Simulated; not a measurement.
Mg$_{12}$HCNO$_{12}$: single-point calculation (part 2 of 2)

Continued. System: Mg$_{12}$HCNO$_{12}$ (slab, 27 atoms in the cell). Method: DFT PBE, scalar-relativistic, plane waves, PAW, no spin polarisation; cutoff 420 eV, 3×3×1 k-mesh, Gaussian smearing of 0.05 eV. The structure derives from an entry of the Crystallography Open Database. It belongs to a series of runs on one base structure; here: the whole at its places in the relaxed adsorbed structure.

Output, continued:
```
  k-point 0: bands = ["-77.2226", "-77.1461", "-77.0319", "-77.0262", "-76.4799", "-76.4325", "-76.3700", "-76.3664", "-74.3920", "-74.3885", "-74.3849", "-74.3829", "-44.0077", "-43.9908", "-43.9631", "-43.9504", "-43.9162", "-43.8600", "-43.8398", "-43.8341", "-43.7850", "-43.7795", "-43.7564", "-43.7261", "-43.2538", "-43.2468", "-43.2359", "-43.2069", "-43.1927", "-43.1856", "-43.1432", "-43.1360", "-43.1336", "-43.1279", "-43.1187", "-43.0981", "-41.1812", "-41.1793", "-41.1780", "-41.1492", "-41.1413", "-41.1377", "-41.1364", "-41.1354", "-41.1340", "-41.1334", "-41.1224", "-41.1220", "-21.0964", "-20.3248", "-20.2054", "-20.2021", "-20.0182", "-19.3787", "-19.2894", "-19.2784", "-18.9518", "-16.8018", "-16.2420", "-16.2390", "-16.2290", "-11.1544", "-8.4296", "-8.3646", "-8.2626", "-8.1518", "-7.8107", "-7.5258", "-7.5201", "-7.3734", "-6.5966", "-6.4529", "-6.0388", "-5.8683", "-5.8310", "-5.5332", "-5.4979", "-5.4550", "-5.3416", "-5.1385", "-5.1314", "-4.9051", "-4.8094", "-4.7902", "-4.5632", "-4.5629", "-4.5491", "-3.9199", "-3.9181", "-3.0803", "-3.0681", "-3.0648", "-2.5898", "-1.8575", "-1.3789", "-1.3749", "-1.3402", "-1.1812", "-1.1772", "-1.1767", "-0.9843", "-0.7053", "-0.6855", "-0.6853", "1.2495", "1.5654", "2.1680", "2.3417", "2.5433", "3.2853", "3.6468", "4.2243", "4.2307", "4.5226", "5.0295", "5.1614", "5.5026", "5.5820", "5.6441", "5.8111", "6.3228", "6.4062", "6.5035", "6.6051", "6.7396", "6.8822", "6.9128", "7.4108"]
  k-point 1: bands = ["-77.2226", "-77.1461", "-77.0317", "-77.0264", "-76.4798", "-76.4325", "-76.3697", "-76.3667", "-74.3910", "-74.3892", "-74.3848", "-74.3833", "-44.0049", "-43.9903", "-43.9619", "-43.9502", "-43.9182", "-43.8562", "-43.8392", "-43.8373", "-43.7852", "-43.7812", "-43.7511", "-43.7334", "-43.2479", "-43.2448", "-43.2350", "-43.2070", "-43.1980", "-43.1818", "-43.1405", "-43.1353", "-43.1337", "-43.1291", "-43.1190", "-43.1073", "-41.1727", "-41.1717", "-41.1654", "-41.1467", "-41.1451", "-41.1430", "-41.1409", "-41.1372", "-41.1357", "-41.1347", "-41.1317", "-41.1255", "-20.9079", "-20.4810", "-20.2778", "-20.2082", "-19.8629", "-19.5123", "-19.3384", "-19.2835", "-18.9485", "-16.6694", "-16.3876", "-16.2419", "-16.2327", "-11.1639", "-8.0906", "-8.0243", "-7.8769", "-7.8249", "-7.5809", "-7.3465", "-7.2180", "-7.0795", "-6.6243", "-6.5649", "-6.2453", "-6.1723", "-6.0144", "-5.9179", "-5.7995", "-5.5127", "-5.3513", "-5.3021", "-5.1728", "-5.1164", "-5.0669", "-5.0223", "-4.9925", "-4.9302", "-4.6210", "-4.4139", "-4.0846", "-2.8104", "-2.7997", "-2.5832", "-2.2782", "-1.6549", "-1.5856", "-1.5810", "-1.4496", "-1.4222", "-1.3347", "-1.3137", "-1.1678", "-1.0607", "-0.8146", "-0.4587", "1.3983", "1.9010", "2.3492", "2.7810", "3.1624", "3.7967", "3.9426", "4.1649", "4.3859", "4.8302", "5.0134", "5.2634", "5.4877", "5.6194", "5.9297", "5.9786", "6.0869", "6.2391", "6.3887", "6.5257", "6.7165", "6.7726", "7.1273", "7.2812"]
  k-point 2: bands = ["-77.2226", "-77.1461", "-77.0319", "-77.0262", "-76.4798", "-76.4325", "-76.3701", "-76.3664", "-74.3913", "-74.3885", "-74.3855", "-74.3829", "-44.0069", "-43.9900", "-43.9612", "-43.9495", "-43.9153", "-43.8581", "-43.8405", "-43.8346", "-43.7877", "-43.7813", "-43.7577", "-43.7263", "-43.2520", "-43.2438", "-43.2345", "-43.2065", "-43.1919", "-43.1786", "-43.1457", "-43.1373", "-43.1338", "-43.1303", "-43.1266", "-43.0985", "-41.1742", "-41.1700", "-41.1655", "-41.1470", "-41.1445", "-41.1422", "-41.1411", "-41.1380", "-41.1367", "-41.1336", "-41.1327", "-41.1248", "-20.9072", "-20.4875", "-20.2685", "-20.2116", "-19.8625", "-19.5157", "-19.3274", "-19.2917", "-18.9474", "-16.6694", "-16.3878", "-16.2397", "-16.2347", "-11.1859", "-8.1125", "-8.0726", "-8.0190", "-7.6269", "-7.5520", "-7.2727", "-7.2362", "-6.9741", "-6.6287", "-6.6097", "-6.2569", "-6.1895", "-6.0717", "-5.9149", "-5.7334", "-5.5046", "-5.3949", "-5.3061", "-5.1713", "-5.1148", "-5.0785", "-5.0131", "-4.9964", "-4.9495", "-4.6296", "-4.4119", "-4.0880", "-2.8083", "-2.8005", "-2.5830", "-2.1553", "-1.6510", "-1.5853", "-1.5812", "-1.4435", "-1.4219", "-1.3310", "-1.3156", "-1.0608", "-0.8148", "-0.8048", "-0.5607", "0.0970", "1.8269", "2.3768", "2.9555", "3.5660", "3.9653", "4.1340", "4.3094", "4.5935", "4.6051", "5.1633", "5.2749", "5.3110", "5.6942", "5.8649", "6.0320", "6.2528", "6.3448", "6.4838", "6.5155", "6.6855", "6.8040", "7.0754", "7.3843"]
  k-point 4: bands = ["-77.2226", "-77.1461", "-77.0317", "-77.0264", "-76.4798", "-76.4325", "-76.3697", "-76.3667", "-74.3910", "-74.3892", "-74.3848", "-74.3833", "-44.0049", "-43.9904", "-43.9618", "-43.9502", "-43.9182", "-43.8560", "-43.8410", "-43.8356", "-43.7868", "-43.7797", "-43.7509", "-43.7336", "-43.2480", "-43.2448", "-43.2350", "-43.2069", "-43.1980", "-43.1817", "-43.1403", "-43.1356", "-43.1329", "-43.1301", "-43.1194", "-43.1068", "-41.1727", "-41.1718", "-41.1654", "-41.1467", "-41.1452", "-41.1429", "-41.1409", "-41.1372", "-41.1357", "-41.1347", "-41.1317", "-41.1255", "-20.9077", "-20.4825", "-20.2738", "-20.2108", "-19.8629", "-19.5123", "-19.3383", "-19.2835", "-18.9485", "-16.6694", "-16.3876", "-16.2418", "-16.2328", "-11.1642", "-8.0893", "-8.0249", "-7.8819", "-7.8252", "-7.5776", "-7.3449", "-7.2176", "-7.0786", "-6.6265", "-6.5639", "-6.2448", "-6.1706", "-6.0171", "-5.9196", "-5.7960", "-5.5124", "-5.3492", "-5.3019", "-5.1730", "-5.1167", "-5.0670", "-5.0220", "-4.9935", "-4.9312", "-4.6211", "-4.4140", "-4.0846", "-2.8104", "-2.7997", "-2.5833", "-2.2737", "-1.6548", "-1.5856", "-1.5811", "-1.4499", "-1.4222", "-1.3347", "-1.3139", "-1.1774", "-1.0607", "-0.8146", "-0.4667", "1.4139", "1.8918", "2.3493", "2.7889", "3.1602", "3.7981", "3.9499", "4.1661", "4.3833", "4.8314", "5.0138", "5.2610", "5.4853", "5.6227", "5.9277", "5.9743", "6.0850", "6.2380", "6.3850", "6.5275", "6.7190", "6.7730", "7.1269", "7.2819"]
```

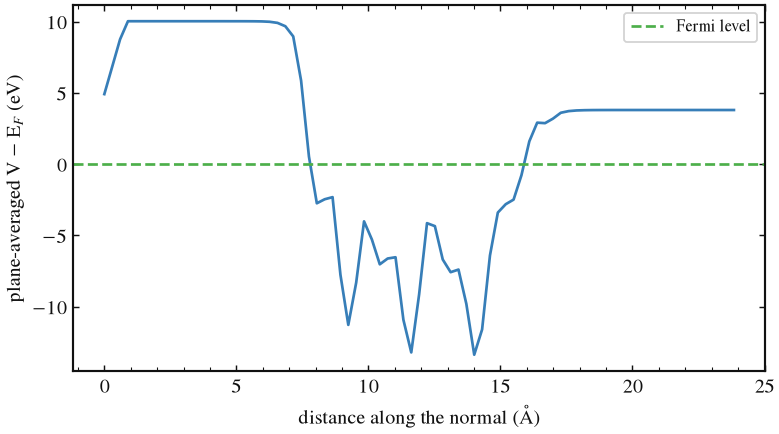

Plane average of the electrostatic potential energy of an electron across the cell, from the Fermi level. The vacuum level lies 3.80 eV above the Fermi level on the upper side and 10.03 eV on the lower.

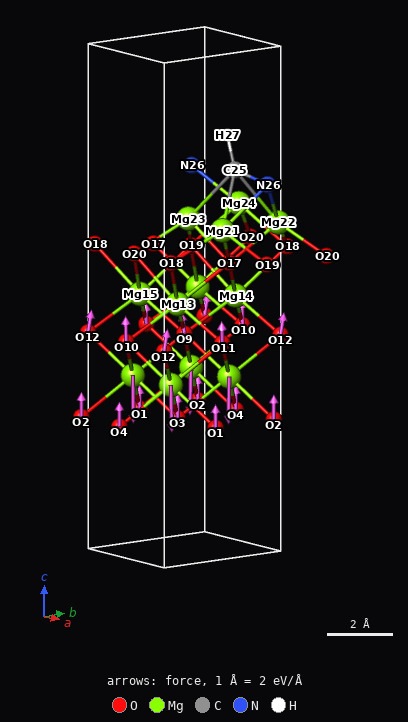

Forces on the atoms as pink arrows (ball-and-stick view of the cell of the calculation, with the vacuum cut short, seen slightly off an axis; bonded neighbours outside the cell are drawn too; atoms are numbered from 1 in the order of the input); the smallest are left out. The largest act on Mg5, Mg6 (3.05 eV/Å); Mg8 (3.02 eV/Å); Mg7 (3.00 eV/Å); O10 (1.65 eV/Å), among others. The geometry is not a stationary point of this energy.

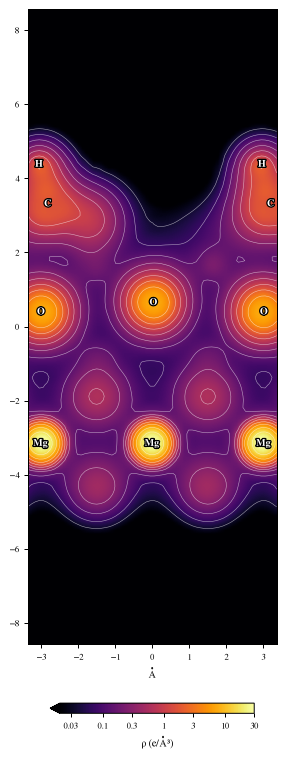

Valence electron density on the (010) plane of the calculation cell, a cut from vacuum to vacuum. The section cuts through Mg, O, C and H sites. C–H (1.10 Å): ρ is about 2 e/Å³ halfway. The density dies away to nearly zero in the vacuum. In a PAW calculation such maps are meaningful between the atoms, not at the nuclei.

Cost: the PBE single point behind this (27 atoms in its input) took 20 s of wall time on 4 threads of Arm Neoverse V1, with a peak memory of 2 GiB. Command: `dft run input.yaml --threads 4 --pin off --max-ram 10240MiB --backend cpu --events-out ev --progress --plain --runs-dir out`. The host was shared, and the program was a development build.
